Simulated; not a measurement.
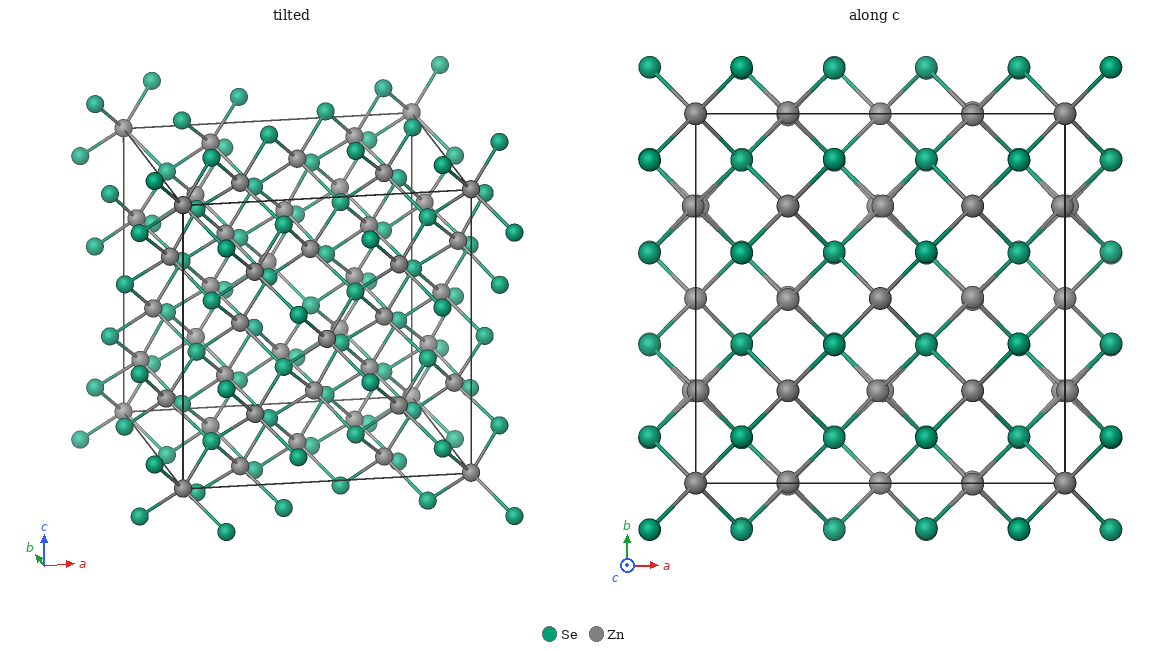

The image is a ball-and-stick drawing of a crystal, viewed slightly off an axis and along the c axis. Thin lines show the drawn cell (a repeat of the simulation cell), with boundary atoms drawn in all their periodic places. Some atoms of the next cells are drawn as well.

Lattice parameters: a = 11.46 Å, b = 11.46 Å, c = 11.46 Å, α = 90.00°, β = 90.00°, γ = 90.00°.

Pairs joined by sticks: Se–Zn up to 3.12 Å (cut-off distances).

The composition is Zn7Se8.

What is Zn bonded to?

Each Zn has four Se in a tetrahedral arrangement at about 2.5 Å.

Does the bonding give isolated units, chains, sheets or a framework?

The bonds build a three-dimensional framework.

Provenance: a structure listed in the Materials Project, repeated into a supercell with a point defect put in. The atoms were relaxed in a fixed cell with DFT PBE, scalar-relativistic, plane waves, PAW.

Run time: the PBE relaxation behind this (15 atoms in its input) needed 4.9 min on 4 threads of AMD EPYC (Zen 3), with a peak memory of 1.7 GiB. The host was shared, so the time is rough. The program was a development build.
